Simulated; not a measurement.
A periodic structure is given below.

```
Al
1.0
     3.23410    0.00000    0.00000
     0.00000    3.23410    0.00000
     0.00000    0.00000    3.23410
Al
2
Direct
  0.00000 0.00000 0.00000
  0.50000 0.50000 0.50000
```

**Give a crystallographic description of this input.**

The element is aluminium. The space group is Im-3m (No. 229); the lattice is body-centred cubic. This arrangement goes by the name body-centred cubic (W type). The cell holds two atoms. About every Al there are eight Al in a cubic arrangement at 2.80 Å. The bonds build a three-dimensional framework.

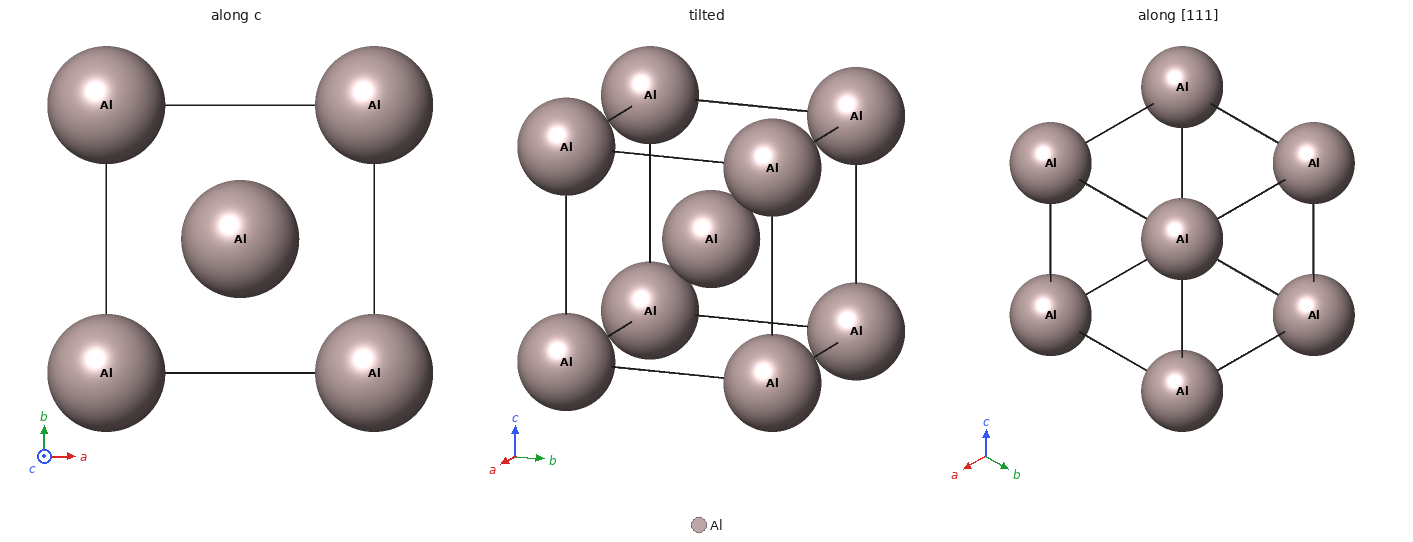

View along the c axis, slightly off an axis and along [111], drawn as a spheres-only model. One conventional unit cell is framed, with atoms on its boundary repeated. Colours: aluminium light grey.

Its origin is a structure listed in the Materials Project, with elements exchanged, so it need not be a known form of the compound. Atoms and cell were optimised with the program, DFT PBE, scalar-relativistic, plane waves, PAW.

Run time: the PBE cell relaxation behind this (8 atoms in its input) took 11 s of wall time on one thread of Intel Xeon Platinum 8259CL (Skylake/Cascade Lake), with a peak memory of 0.46 GiB. The host was shared, and the program was a development build.
